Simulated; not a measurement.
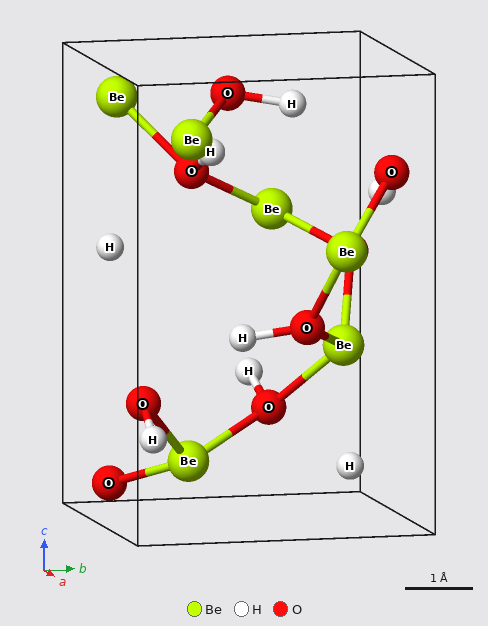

Ball-and-stick drawing of the structure, looking slightly off an axis. The lines enclose the conventional unit cell; boundary atoms appear with their images.

Edges and angles: a = 4.53 Å, b = 4.63 Å, c = 7.02 Å, α = 90.00°, β = 90.00°, γ = 90.00°.

The composition is BeH₂O₂.

> State the space group and its number.

P2_12_12_1 (No. 19), with Be on 4a, H on 4a, H on 4a, O on 4a and O on 4a.

> What is the coordination of O?

Two Be and one H (about 1.6 Å to Be, 1.0 Å to H).

> What kind of network do the bonds form?

The bonds build a three-dimensional framework.

Its origin is a measured structure from the Crystallography Open Database. The atoms were relaxed in a fixed cell with the program, DFT, PBE, plane-wave PAW, scalar-relativistic.

Run time: a run of the calculation behind this (20 atoms in its input) needed 59 s (wall time) on one thread of Arm Neoverse V1. The host was shared, so the time is rough. The program was a development build.
